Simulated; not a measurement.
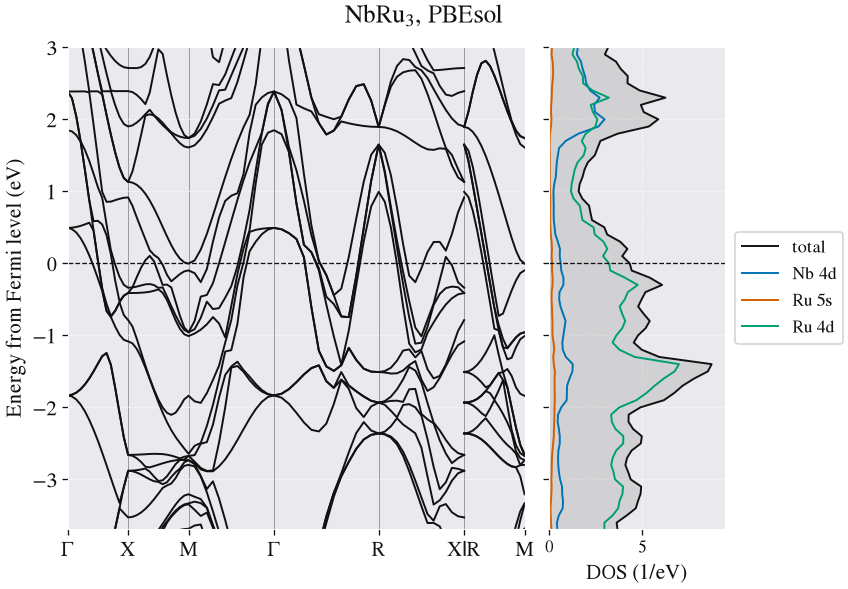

Band structure and density of states of NbRu3, space group Pm-3m, 4 atoms in the cell. Computed with an electronic-structure code: DFT PBEsol, scalar-relativistic, plane waves, PAW, no spin polarisation, 12×12×12 k mesh, 420 eV cutoff. Energies are counted from the Fermi level. The partial curves are projected on Löwdin-orthogonalised atomic shells.

A metal: bands cross the Fermi level along this path. Bands cross the Fermi level on every line of the path. The density of states at the Fermi level is about 4.5 per eV and cell (mean within 0.25 eV), or 1.1 per atom. By projected weight, the states within 0.3 eV of the Fermi level are Ru 4d (80 %) and Nb 4d (15 %).

Timing: the PBEsol single point behind this (4 atoms in its input) took 46 s (wall time) on one thread of Arm Neoverse V2, with a peak memory of 0.53 GiB. The host was shared, so the time is rough. The program was a development build.
